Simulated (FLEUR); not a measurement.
# Energy of LuN along an even scaling of the cell

System: LuN (2 atoms in the cell).
Method: Kohn-Sham DFT of a periodic cell, LDA, all-electron, no spin polarisation (FLEUR MaX-R8.1 (later development tree)).

The 5 runs differ only in the geometry, by an even scaling of the cell at fixed fractional positions. The structure derives from an entry of the Crystallography Open Database.

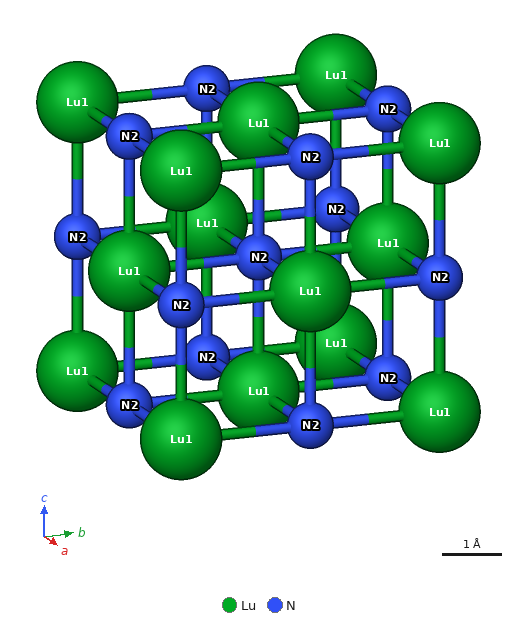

Figure 1. The structure of run 3 (ball-and-stick view of the cell 4 times as large as that of the calculation, set on its symmetry axes, seen slightly off an axis; atoms are numbered from 1 in the order of the input).

## Input of run 3
```
<?xml version="1.0" encoding="UTF-8" standalone="no"?>
<fleurInput fleurInputVersion="0.39">
   <comment>
      LuN                                                                                                 
   </comment>
   <calculationSetup>
      <cutoffs Kmax="4.65" Gmax="14.4" GmaxXC="14.4" numbands="0"/>
      <scfLoop itmax="60" minDistance="0.00001" maxIterBroyd="15" imix="Anderson" alpha="0.05" precondParam="0.0" spinf="2.0" sdNocoIR="T"/>
      <coreElectrons ctail="T" frcor="F" kcrel="0" coretail_lmax="0"/>
      <xcFunctional name="vwn" relativisticCorrections="F"/>
      <magnetism jspins="1"/>
      <soc l_soc="F" theta="0.0" phi="0.0" spav="F"/>
      <expertModes spex="0" secvar="F"/>
      <geometryOptimization l_f="F" forcealpha="1.0" forcemix="BFGS" epsdisp="0.00001" epsforce="0.00001"/>
      <ldaU l_linMix="F" mixParam="0.05" spinf="1.0"/>
   </calculationSetup>
   <cell>
      <bzIntegration valenceElectrons="30.0" mode="hist" fermiSmearingEnergy="0.00183747">
         <kPointListSelection listName="default-1"/>
         <!-- k-points included here -->
         <xi:include xmlns:xi="http://www.w3.org/2001/XInclude" href="kpts.xml"> </xi:include>
      </bzIntegration>
      <!-- symmetry operations included here -->
      <xi:include xmlns:xi="http://www.w3.org/2001/XInclude" href="sym.xml"> </xi:include>
      <bulkLattice scale="1.0000000000">
         <bravaisMatrix>
            <row-1>    0.0000000000000000     4.5032173549217998     4.5032173549217998</row-1>
            <row-2>    4.5032173549217998     0.0000000000000000     4.5032173549217998</row-2>
            <row-3>    4.5032173549217998     4.5032173549217998     0.0000000000000000</row-3>
         </bravaisMatrix>
      </bulkLattice>
   </cell>
   <atomSpecies>
      <species name="Lutetium (Lu)" element="Lu" atomicNumber="71">
         <mtSphere radius="2.5" gridPoints="853" logIncrement="0.016"/>
         <atomicCutoffs lmax="10" lnonsphr="10"/>
         <electronConfig flipSpins="F">
            <coreConfig>(1s1/2) (2s1/2) (2p1/2) (2p3/2) (3s1/2) (3p1/2) (3p3/2) (4s1/2) (3d3/2) (3d5/2) (4p1/2) (4p3/2) (4d3/2) (4d5/2)</coreConfig>
            <valenceConfig>(5s1/2) (5p1/2) (5p3/2) (6s1/2) (4f5/2) (4f7/2) (5d3/2) (5d5/2)</valenceConfig>
            <stateOccupation state="(5d3/2)" spinUp="0.200000" spinDown="0.200000"/>
            <stateOccupation state="(5d5/2)" spinUp="0.300000" spinDown="0.300000"/>
         </electronConfig>
         <energyParameters s="6" p="6" d="5" f="4"/>
         <lo type="SCLO" l="0" n="5" eDeriv="0"/>
         <lo type="SCLO" l="1" n="5" eDeriv="0"/>
         <lo type="SCLO" l="2" n="5" eDeriv="2"/>
         <lo type="SCLO" l="3" n="4" eDeriv="2"/>
      </species>
      <species name="Nitrogen (N)" element="N" atomicNumber="7">
         <mtSphere radius="1.55" gridPoints="527" logIncrement="0.02"/>
         <atomicCutoffs lmax="8" lnonsphr="8"/>
         <electronConfig flipSpins="F">
            <coreConfig>(1s1/2)</coreConfig>
            <valenceConfig>(2s1/2) (2p1/2) (2p3/2)</valenceConfig>
            <stateOccupation state="(2p1/2)" spinUp="0.500000" spinDown="0.500000"/>
            <stateOccupation state="(2p3/2)" spinUp="1.000000" spinDown="1.000000"/>
         </electronConfig>
         <energyParameters s="2" p="2" d="3" f="4"/>
         <lo type="SCLO" l="0" n="2" eDeriv="2"/>
         <lo type="SCLO" l="1" n="2" eDeriv="2"/>
         <lo type="SCLO" l="2" n="3" eDeriv="2"/>
      </species>
   </atomSpecies>
   <atomGroups>
      <atomGroup species="Lutetium (Lu)">
         <relPos label="                   1">.0000000000 .0000000000 .0000000000</relPos>
         <force calculate="T" relaxXYZ="TTT"/>
      </atomGroup>
      <atomGroup species="Nitrogen (N)">
         <relPos label="                   2">1.000/2.000 1.000/2.000 1.000/2.000</relPos>
         <force calculate="T" relaxXYZ="TTT"/>
      </atomGroup>
   </atomGroups>
   <output dos="F" band="F" slice="F">
      <checks vchk="F" cdinf="F"/>
      <bandDOS minEnergy="-.5*Htr" maxEnergy="0.5*Htr" sigma="0.015" storeEVData="T"/>
      <vacuumDOS vacdos="F" integ="F" star="F" nstars="0" locx1="0.0" locy1="0.0" locx2="0.0" locy2="0.0" nstm="0" tworkf="0.0"/>
      <unfoldingBand unfoldBand="F" supercellX="1" supercellY="1" supercellZ="1"/>
      <plotting iplot="0" polar="F">
         <plot TwoD="T" vec1="  1.0  0.0  0.0" vec2="  0.0  1.0  0.0" vec3="  0.0  0.0  1.0" zero="  0.0  0.0  0.0" file="plot"/>
      </plotting>
      <chargeDensitySlicing numkpt="0" minEigenval="0.0" maxEigenval="0.0" nnne="0" pallst="F"/>
      <specialOutput eonly="F"/>
      <moessbauerParams electricFieldGradient="T" isomerShift="T" coreHyperfine="T" valenceHyperfine="T"/>
      <magneticCircularDichroism mcd="F" energyLo="-10.0" energyUp="0.0"/>
   </output>
  <!-- We include the file relax.xml here to enable relaxations (see documentation) -->
  <xi:include xmlns:xi="http://www.w3.org/2001/XInclude" href="relax.xml"> <xi:fallback/> </xi:include>
</fleurInput>
```

Command:
```bash
inpgen -f crystal.txt -profile fastHighL; fleur_MPI
```

Run 2 has the same physical settings and fractional positions; its lattice vectors (Å) are:
```
   0.000000    2.350793    2.350793
   2.350793    0.000000    2.350793
   2.350793    2.350793    0.000000
```

## Results, with one run withheld

```tsv
run	volume per atom (Å³)	free energy per atom, from the lowest run given (meV)
1	12.720	0.00
2	12.991	?
3	13.532	36.61
4	14.074	86.91
5	14.344	118.34
```

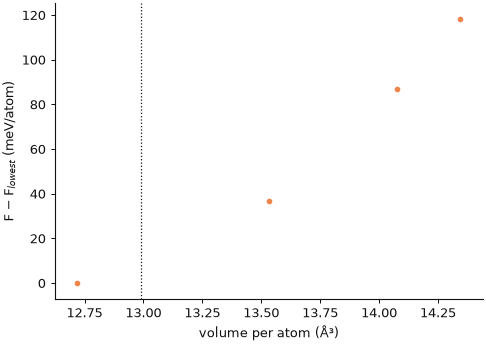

Figure 2. Free energy per atom of the runs given; the dotted line marks run 2.

Estimate the energy of run 2 from the others.

A quadratic polynomial in V^(−2/3) (the Birch–Murnaghan form), fitted to the 4 runs given, misses them by at most 0.05 meV per atom. With x = V^(−2/3) − 0.17514 Å⁻², it reads F = 45.439 − 9721.6 x + 5.1305e+05 x² (meV per atom). At run 2 it gives 6.25 meV per atom, and the run itself gives 6.21. The fit has no minimum inside this range.

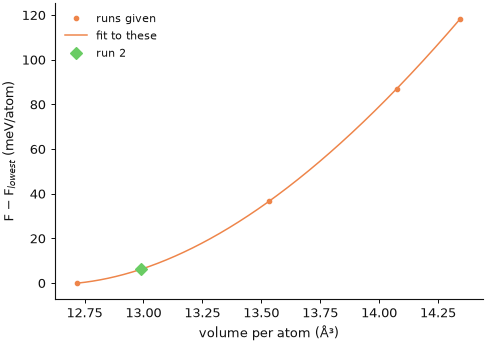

Figure 3. The fit and the withheld run.

## Output (run 2)
```
Welcome to FLEUR        (www.flapw.de)
      MaX-Release 8.1          (www.max-centre.eu)

 ========== k-point set info ==========
 Selected k-point list: default-1
 k-point list type: mesh
 10 x 10 x 10
 Number of k points: 47

 ------------Calculation Setup---------------------------
 Number of MPI-tasks      :            1
 Number of PE/node        :            1
 Number of OMP-threads    :            1
 Most efficient MPI parallelization for:
           1          47
 Additional eigenvalue parallelization possible
 Number of basis functions:          363
 Approximate size of matrices (H+S) per k-point:         0.002 GB
 --------------------------------------------------------

 Iteration:     1   Distance:      27.08656332 me/bohr^3

 Iteration:     2   Distance:      22.17788843 me/bohr^3

 Iteration:     3   Distance:       8.53609967 me/bohr^3

 Iteration:     4   Distance:       6.73838565 me/bohr^3

 Iteration:     5   Distance:       5.70632949 me/bohr^3

 Iteration:     6   Distance:       0.88049639 me/bohr^3

 Iteration:     7   Distance:       0.51231762 me/bohr^3

 Iteration:     8   Distance:       0.15492128 me/bohr^3

 Iteration:     9   Distance:       0.11459286 me/bohr^3

 Iteration:    10   Distance:       0.01822524 me/bohr^3

 Iteration:    11   Distance:       0.00929291 me/bohr^3

 Iteration:    12   Distance:       0.00338740 me/bohr^3

 Iteration:    13   Distance:       0.00007945 me/bohr^3

 Iteration:    14   Distance:       0.00011210 me/bohr^3

 Iteration:    15   Distance:       0.00000787 me/bohr^3

 ********************************************************************
 Run finished successfully
 Stop message:
   all done
 ********************************************************************
```

Timing: 5 timed runs behind this (LDA equation of state; inputs of 2 atoms) took 37 to 44 s of wall time each (median 41 s), on one thread of Arm Neoverse V1. The hosts were shared with other jobs, which can slow a run.
